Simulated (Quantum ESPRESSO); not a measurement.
# Ni: geometry relaxation (part 1 of 2)

The run: geometry relaxation of Ni (P6₃/mmc, 2 atoms in the cell). Method and program: Kohn-Sham DFT of a periodic cell, PBEsol, GBRV 1.5 PBEsol, spin-polarised (Quantum ESPRESSO 7.5).

The structure derives from a Materials Project entry.

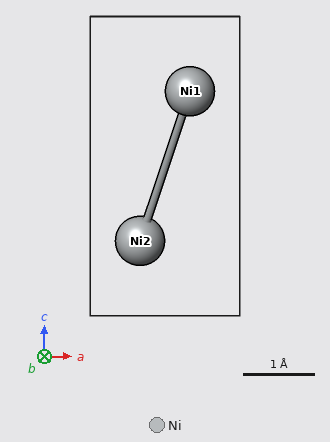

The starting structure (ball-and-stick view of the cell of the calculation, along the b axis; atoms are numbered from 1 in the order of the input). An atom can appear more than once, as a periodic image.

Input file
```
&CONTROL
  calculation = 'relax'
  prefix = 'pwscf'
  outdir = './tmp'
  pseudo_dir = './pseudo'
  tprnfor = .true.
  tstress = .true.
  disk_io = 'low'
  nstep = 40
  forc_conv_thr = 0.0004
  etot_conv_thr = 1d-05
/
&SYSTEM
  ibrav = 0
  A = 2.4480229
  nat = 2
  ntyp = 1
  ecutwfc = 45
  ecutrho = 360
  nbnd = 29
  occupations = 'smearing'
  smearing = 'fd'
  degauss = 0.00367493
  nspin = 2
  starting_magnetization(1) = 0.0556
/
&ELECTRONS
  conv_thr = 4d-10
  electron_maxstep = 120
  mixing_beta = 0.3
/
&IONS
  ion_dynamics = 'bfgs'
/
ATOMIC_SPECIES
Ni    58.6934 ni_pbesol_v1.4.uspp.F.UPF
CELL_PARAMETERS alat
   0.9999999991    0.0000000000    0.0000000000
  -0.4999999996    0.8660254030    0.0000000000
   0.0000000000    0.0000000000    1.7302615400
ATOMIC_POSITIONS alat
Ni     0.4999999996    0.2886751343    1.2976961550
Ni     0.0000000000    0.5773502687    0.4325653850
K_POINTS automatic
8 8 5 0 0 0
```

Hardware: 2 threads of Arm Neoverse V2, 24 GiB of memory available, shared host.

Run as:
```bash
OMP_NUM_THREADS=1 mpirun -n 2 pw.x -nk 2 -in pw.in > pw.out
```

Log
```
This program is part of the open-source Quantum ESPRESSO suite
     for quantum simulation of materials; please cite
         "P. Giannozzi et al., J. Phys.:Condens. Matter 21 395502 (2009);
         "P. Giannozzi et al., J. Phys.:Condens. Matter 29 465901 (2017);
         "P. Giannozzi et al., J. Chem. Phys. 152 154105 (2020);
          URL
     in publications or presentations arising from this work. More details at

     Message from routine setup:
     using ibrav=0 with symmetry is DISCOURAGED, use correct ibrav instead

     K-points division:     npool     =       2
     Subspace diagonalization in iterative solution of the eigenvalue problem:
     a serial algorithm will be used

     G-vector sticks info
     --------------------
     sticks:   dense  smooth     PW     G-vecs:    dense   smooth      PW
     Sum         517     265     85                17017     5999    1135

     Using Slab Decomposition

     bravais-lattice index     =            0
     lattice parameter (alat)  =       4.6261  a.u.
     unit-cell volume          =     148.3493 (a.u.)^3
     number of atoms/cell      =            2
     number of atomic types    =            1
     number of electrons       =        36.00
     number of Kohn-Sham states=           29
     kinetic-energy cutoff     =      45.0000  Ry
     charge density cutoff     =     360.0000  Ry
     scf convergence threshold =      4.0E-10
     mixing beta               =       0.3000
     number of iterations used =            8  plain     mixing
     energy convergence thresh.=      1.0E-05
     force convergence thresh. =      4.0E-04
     Exchange-correlation= SLA  PW   PSX  PSC
                           (   1   4  10   8   0   0   0)
     nstep                     =           40

     celldm(1)=   4.626093  celldm(2)=   0.000000  celldm(3)=   0.000000
     celldm(4)=   0.000000  celldm(5)=   0.000000  celldm(6)=   0.000000

     crystal axes: (cart. coord. in units of alat)
               a(1) = (   1.000000   0.000000   0.000000 )
               a(2) = (  -0.500000   0.866025   0.000000 )
               a(3) = (   0.000000   0.000000   1.730262 )

     reciprocal axes: (cart. coord. in units 2 pi/alat)
               b(1) = (  1.000000  0.577350 -0.000000 )
               b(2) = (  0.000000  1.154701  0.000000 )
               b(3) = (  0.000000 -0.000000  0.577947 )

     PseudoPot. # 1 for Ni read from file:
     ni_pbesol_v1.4.uspp.F.UPF
     Pseudo is Ultrasoft + core correction, Zval = 18.0
     Generated by new atomic code, or converted to UPF format
     Using radial grid of  865 points,  6 beta functions with:
                l(1) =   0
                l(2) =   0
                l(3) =   1
                l(4) =   1
                l(5) =   2
                l(6) =   2
     Q(r) pseudized with 10 coefficients,  rinner =    0.980   0.980   0.980
                                                       0.980   0.980

     atomic species   valence    mass     pseudopotential
     Ni               18.00    58.69340     Ni( 1.00)

     Starting magnetic structure
     atomic species   magnetization
     Ni              0.056

     24 Sym. Ops., with inversion, found (12 have fractional translation)

   Cartesian axes

     site n.     atom                  positions (alat units)
         1        Ni     tau(   1) = (   0.5000000   0.2886751   1.2976962  )
         2        Ni     tau(   2) = (   0.0000000   0.5773503   0.4325654  )

     number of k points=    30  Fermi-Dirac smearing, width (Ry)=  0.0037
                       cart. coord. in units 2pi/alat
        k(    1) = (   0.0000000   0.0000000   0.0000000), wk =   0.0031250
        k(    2) = (   0.0000000   0.0000000   0.1155895), wk =   0.0062500
        k(    3) = (   0.0000000   0.0000000   0.2311789), wk =   0.0062500
        k(    4) = (   0.0000000   0.1443376   0.0000000), wk =   0.0187500
        k(    5) = (   0.0000000   0.1443376   0.1155895), wk =   0.0375000
        k(    6) = (   0.0000000   0.1443376   0.2311789), wk =   0.0375000
        k(    7) = (   0.0000000   0.2886751   0.0000000), wk =   0.0187500
        k(    8) = (   0.0000000   0.2886751   0.1155895), wk =   0.0375000
        k(    9) = (   0.0000000   0.2886751   0.2311789), wk =   0.0375000
        k(   10) = (   0.0000000   0.4330127   0.0000000), wk =   0.0187500
        k(   11) = (   0.0000000   0.4330127   0.1155895), wk =   0.0375000
        k(   12) = (   0.0000000   0.4330127   0.2311789), wk =   0.0375000
        k(   13) = (   0.0000000  -0.5773503   0.0000000), wk =   0.0093750
        k(   14) = (   0.0000000  -0.5773503   0.1155895), wk =   0.0187500
        k(   15) = (   0.0000000  -0.5773503   0.2311789), wk =   0.0187500
        k(   16) = (   0.1250000   0.2165064   0.0000000), wk =   0.0187500
        k(   17) = (   0.1250000   0.2165064   0.1155895), wk =   0.0375000
        k(   18) = (   0.1250000   0.2165064   0.2311789), wk =   0.0375000
        k(   19) = (   0.1250000   0.3608439   0.0000000), wk =   0.0375000
        k(   20) = (   0.1250000   0.3608439   0.1155895), wk =   0.0750000
        k(   21) = (   0.1250000   0.3608439   0.2311789), wk =   0.0750000
        k(   22) = (   0.1250000   0.5051815   0.0000000), wk =   0.0375000
        k(   23) = (   0.1250000   0.5051815   0.1155895), wk =   0.0750000
        k(   24) = (   0.1250000   0.5051815   0.2311789), wk =   0.0750000
        k(   25) = (   0.2500000   0.4330127   0.0000000), wk =   0.0187500
        k(   26) = (   0.2500000   0.4330127   0.1155895), wk =   0.0375000
        k(   27) = (   0.2500000   0.4330127   0.2311789), wk =   0.0375000
        k(   28) = (   0.2500000   0.5773503   0.0000000), wk =   0.0187500
        k(   29) = (   0.2500000   0.5773503   0.1155895), wk =   0.0375000
        k(   30) = (   0.2500000   0.5773503   0.2311789), wk =   0.0375000

     Dense  grid:    17017 G-vectors     FFT dimensions: (  27,  27,  50)

     Smooth grid:     5999 G-vectors     FFT dimensions: (  20,  20,  36)

     Check: negative core charge=   -0.000008
     Generating pointlists ...
     new r_m :   0.4125 (alat units)  1.9083 (a.u.) for type    1

     Initial potential from superposition of free atoms

     starting charge      32.0000, renormalised to      36.0000
     Starting wfcs are   26 randomized atomic wfcs +    3 random wfcs

     Self-consistent Calculation

     iteration #  1     ecut=    45.00 Ry     beta= 0.30
     Davidson diagonalization with overlap
     ethr =  1.00E-02,  avg # of iterations =  5.6

     total energy              =    -673.26877264 Ry
     estimated scf accuracy    <      63.97304871 Ry

     total magnetization       =     0.25 Bohr mag/cell
     absolute magnetization    =     0.35 Bohr mag/cell

     iteration #  2     ecut=    45.00 Ry     beta= 0.30
     Davidson diagonalization with overlap
     ethr =  1.00E-02,  avg # of iterations =  3.0

     total energy              =    -685.63767482 Ry
     estimated scf accuracy    <       2.53153163 Ry

     total magnetization       =     0.82 Bohr mag/cell
     absolute magnetization    =     0.95 Bohr mag/cell

     iteration #  3     ecut=    45.00 Ry     beta= 0.30
     Davidson diagonalization with overlap
     ethr =  7.03E-03,  avg # of iterations =  2.1

     total energy              =    -686.14260622 Ry
     estimated scf accuracy    <       0.13492295 Ry

     total magnetization       =     1.44 Bohr mag/cell
     absolute magnetization    =     1.56 Bohr mag/cell

     iteration #  4     ecut=    45.00 Ry     beta= 0.30
     Davidson diagonalization with overlap
     ethr =  3.75E-04,  avg # of iterations =  2.3

     total energy              =    -686.16587258 Ry
     estimated scf accuracy    <       0.00951715 Ry

     total magnetization       =     1.38 Bohr mag/cell
     absolute magnetization    =     1.51 Bohr mag/cell

     iteration #  5     ecut=    45.00 Ry     beta= 0.30
     Davidson diagonalization with overlap
     ethr =  2.64E-05,  avg # of iterations =  2.7

     total energy              =    -686.16847015 Ry
     estimated scf accuracy    <       0.00516921 Ry

     total magnetization       =     1.41 Bohr mag/cell
     absolute magnetization    =     1.57 Bohr mag/cell

     iteration #  6     ecut=    45.00 Ry     beta= 0.30
     Davidson diagonalization with overlap
     ethr =  1.44E-05,  avg # of iterations =  1.1

     total energy              =    -686.16879474 Ry
     estimated scf accuracy    <       0.00044843 Ry

     total magnetization       =     1.40 Bohr mag/cell
     absolute magnetization    =     1.57 Bohr mag/cell

     iteration #  7     ecut=    45.00 Ry     beta= 0.30
     Davidson diagonalization with overlap
     ethr =  1.25E-06,  avg # of iterations =  2.3

     total energy              =    -686.16882991 Ry
     estimated scf accuracy    <       0.00004146 Ry

     total magnetization       =     1.41 Bohr mag/cell
     absolute magnetization    =     1.58 Bohr mag/cell

     iteration #  8     ecut=    45.00 Ry     beta= 0.30
     Davidson diagonalization with overlap
     ethr =  1.15E-07,  avg # of iterations =  1.4

     total energy              =    -686.16883381 Ry
     estimated scf accuracy    <       0.00000488 Ry

     total magnetization       =     1.41 Bohr mag/cell
     absolute magnetization    =     1.59 Bohr mag/cell

     iteration #  9     ecut=    45.00 Ry     beta= 0.30
     Davidson diagonalization with overlap
     ethr =  1.36E-08,  avg # of iterations =  1.3

     total energy              =    -686.16883439 Ry
     estimated scf accuracy    <       0.00000052 Ry

     total magnetization       =     1.41 Bohr mag/cell
     absolute magnetization    =     1.59 Bohr mag/cell

     iteration # 10     ecut=    45.00 Ry     beta= 0.30
     Davidson diagonalization with overlap
     ethr =  1.44E-09,  avg # of iterations =  1.4

     total energy              =    -686.16883441 Ry
     estimated scf accuracy    <       0.00000021 Ry

     total magnetization       =     1.41 Bohr mag/cell
     absolute magnetization    =     1.59 Bohr mag/cell

     iteration # 11     ecut=    45.00 Ry     beta= 0.30
     Davidson diagonalization with overlap
     ethr =  5.85E-10,  avg # of iterations =  1.6

     total energy              =    -686.16883446 Ry
     estimated scf accuracy    <          1.5E-09 Ry

     total magnetization       =     1.41 Bohr mag/cell
     absolute magnetization    =     1.59 Bohr mag/cell

     iteration # 12     ecut=    45.00 Ry     beta= 0.30
     Davidson diagonalization with overlap
     ethr =  4.10E-12,  avg # of iterations =  2.0

     total energy              =    -686.16883447 Ry
     estimated scf accuracy    <          4.1E-09 Ry

     total magnetization       =     1.41 Bohr mag/cell
     absolute magnetization    =     1.59 Bohr mag/cell

     iteration # 13     ecut=    45.00 Ry     beta= 0.30
     Davidson diagonalization with overlap
     ethr =  4.10E-12,  avg # of iterations =  2.0

     Magnetic moment per site  (integrated on atomic sphere of radius R)
     atom   1 (R=0.412)  charge= 16.5964  magn=  0.7453
     atom   2 (R=0.412)  charge= 16.5964  magn=  0.7453

     End of self-consistent calculation

 ------ SPIN UP ------------

          k = 0.0000 0.0000 0.0000 (   749 PWs)   bands (ev):

   -86.0042 -85.9797 -46.5274 -46.4552 -46.4552 -46.4339 -46.4339 -46.3503
     8.3533  12.4605  14.7591  15.0486  15.0486  15.2611  15.2611  15.9373
    15.9373  16.5242  16.6995  16.6995  22.1319  40.4903  40.6883  42.7351
    42.7351  43.1254  44.0116  44.0116  45.5119

          k = 0.0000 0.0000 0.1156 (   737 PWs)   bands (ev):

   -86.0019 -85.9820 -46.5106 -46.4532 -46.4532 -46.4359 -46.4359 -46.3673
     8.7095  12.1957  14.6933  15.0253  15.0253  15.2082  15.2082  15.5085
    16.0560  16.0560  16.6621  16.6621  24.0681  37.2785  40.5707  42.5566
    43.0731  43.0731  44.1546  44.1546  47.6526

          k = 0.0000 0.0000 0.2312 (   743 PWs)   bands (ev):

   -85.9958 -85.9882 -46.4665 -46.4479 -46.4479 -46.4413 -46.4413 -46.4118
     9.7219  11.1331  14.5648  14.6380  15.0244  15.0244  15.0993  15.0993
    16.3045  16.3045  16.5313  16.5313  27.9263  32.4740  40.8562  41.5615
    43.9644  43.9644  44.4471  44.4471  46.5080

          k = 0.0000 0.1443 0.0000 (   741 PWs)   bands (ev):

   -85.9993 -85.9764 -46.5175 -46.4841 -46.4636 -46.4632 -46.4397 -46.3526
     8.9121  12.8193  14.6683  15.0497  15.1009  15.1890  15.2884  15.4812
    15.8091  15.8157  16.7356  18.6022  22.2437  36.1870  39.2980  40.0452
    41.2609  42.9569  44.3228  45.0354  46.3818

          k = 0.0000 0.1443 0.1156 (   750 PWs)   bands (ev):

   -85.9971 -85.9786 -46.5062 -46.4778 -46.4662 -46.4613 -46.4420 -46.3674
     9.2578  12.5980  14.6792  14.6894  14.9231  15.2199  15.2482  15.4214
    15.9620  15.9687  16.6825  17.6130  24.3976  36.4670  37.7394  39.6802
    39.8343  41.6958  43.8921  44.9709  47.2397

          k = 0.0000 0.1443 0.2312 (   752 PWs)   bands (ev):

   -85.9914 -85.9843 -46.4873 -46.4748 -46.4554 -46.4503 -46.4480 -46.4055
    10.2381  11.5981  14.3935  14.5532  14.8647  15.0387  15.2360  15.3100
    16.2513  16.3305  16.5163  16.7993  28.3441  32.9172  37.2996  38.5864
    40.8041  41.5716  42.4778  42.6048  49.0235

          k = 0.0000 0.2887 0.0000 (   747 PWs)   bands (ev):

   -85.9871 -85.9689 -46.5539 -46.5330 -46.4917 -46.4834 -46.4543 -46.3604
    10.4525  13.4092  14.1044  14.4822  14.8319  15.4730  15.5448  15.6908
    15.9073  16.0412  16.7801  21.0788  22.7044  30.2070  36.0484  37.1436
    37.6882  41.0527  42.0453  44.8330  45.2958

          k = 0.0000 0.2887 0.1156 (   754 PWs)   bands (ev):

   -85.9854 -85.9706 -46.5563 -46.5374 -46.4806 -46.4745 -46.4571 -46.3708
    10.7438  13.3084  13.9685  14.5485  14.7262  15.3142  15.5718  15.9389
    15.9508  16.0447  16.7031  19.0961  25.4832  30.5272  35.0824  36.5008
    38.7224  39.4602  41.9247  42.4422  43.5017

          k = 0.0000 0.2887 0.2312 (   748 PWs)   bands (ev):

   -85.9808 -85.9752 -46.5551 -46.5469 -46.4733 -46.4643 -46.4379 -46.3993
    11.5447  12.5848  14.0786  14.3935  14.8001  15.0711  15.6687  15.8188
    16.2462  16.4743  16.5012  17.4082  29.4772  31.4166  33.0841  34.3757
    37.8057  39.8359  40.0884  40.9894  46.3642

          k = 0.0000 0.4330 0.0000 (   756 PWs)   bands (ev):

   -85.9741 -85.9621 -46.6243 -46.6016 -46.5027 -46.4692 -46.4598 -46.3741
    12.2546  13.2588  13.5523  14.6742  15.1380  15.1414  15.3143  16.5849
    16.6618  16.7940  16.8392  23.0363  23.9803  25.9567  32.3519  33.1959
    33.8026  39.7069  40.7539  42.8285  44.8608

          k = 0.0000 0.4330 0.1156 (   753 PWs)   bands (ev):

   -85.9729 -85.9633 -46.6254 -46.6065 -46.4995 -46.4724 -46.4483 -46.3796
    12.3239  13.2021  13.6941  14.2960  15.1962  15.4292  15.7785  16.5215
    16.6037  16.6945  16.7674  20.7303  25.3854  27.3726  30.5655  34.3059
    35.5414  39.6494  40.2618  40.5422  43.2806

          k = 0.0000 0.4330 0.2312 (   759 PWs)   bands (ev):

   -85.9700 -85.9663 -46.6242 -46.6167 -46.4912 -46.4808 -46.4223 -46.3965
    12.5567  12.9246  13.8824  14.0913  15.5957  15.7427  16.1591  16.2048
    16.6528  16.7144  16.8970  18.4771  26.3377  27.5870  32.1182  35.7302
    35.8019  37.8826  38.9289  39.8218  42.6378

          k = 0.0000-0.5774 0.0000 (   764 PWs)   bands (ev):

   -85.9680 -85.9600 -46.6535 -46.6297 -46.5106 -46.4754 -46.4419 -46.3845
    12.9265  13.0192  13.3803  14.9998  15.1762  15.2250  15.2685  16.7946
    16.8709  16.9573  18.6293  20.5327  26.3391  26.7338  29.3704  30.1072
    32.9756  39.4428  40.1781  41.9335  44.5998

          k = 0.0000-0.5774 0.1156 (   758 PWs)   bands (ev):

   -85.9673 -85.9608 -46.6543 -46.6347 -46.5073 -46.4788 -46.4333 -46.3872
    12.7321  13.0392  13.7356  14.1919  15.3545  15.3717  16.2415  16.6116
    16.8887  16.9505  18.3746  20.2812  25.3045  25.4310  31.3819  31.9544
    33.4992  39.4929  39.8099  39.8207  45.4590

          k = 0.0000-0.5774 0.2312 (   754 PWs)   bands (ev):

   -85.9652 -85.9628 -46.6529 -46.6453 -46.4985 -46.4876 -46.4143 -46.3969
    12.7035  12.9158  13.8658  13.9320  15.7094  15.9656  16.1860  16.7874
    16.9098  16.9326  18.3443  19.4475  24.3290  24.3331  34.5023  34.8976
    34.9690  37.1617  38.9076  39.1420  42.0388

          k = 0.1250 0.2165 0.0000 (   751 PWs)   bands (ev):

   -85.9907 -85.9710 -46.5268 -46.5159 -46.4996 -46.4758 -46.4552 -46.3577
     9.9719  13.3724  14.3555  14.3830  14.9448  15.3002  15.3984  15.7740
    15.7884  15.9780  16.7305  20.3827  22.5516  33.1684  33.6110  39.8321
    40.3666  41.3179  41.7882  43.2297  44.2656

          k = 0.1250 0.2165 0.1156 (   752 PWs)   bands (ev):

   -85.9889 -85.9729 -46.5315 -46.5180 -46.4802 -46.4749 -46.4575 -46.3693
    10.2880  13.2394  14.1257  14.4414  14.9428  14.9967  15.5832  15.7203
    15.9850  16.0241  16.6733  18.7025  25.1277  33.4675  33.9587  37.9676
    38.0310  39.6212  43.5297  43.6414  45.5110
```

Cost: the PBEsol relaxation behind this (2 atoms in its input) took 9.5 s (wall time) on 2 MPI ranks of Arm Neoverse V2. The machine was shared, so the time is rough.
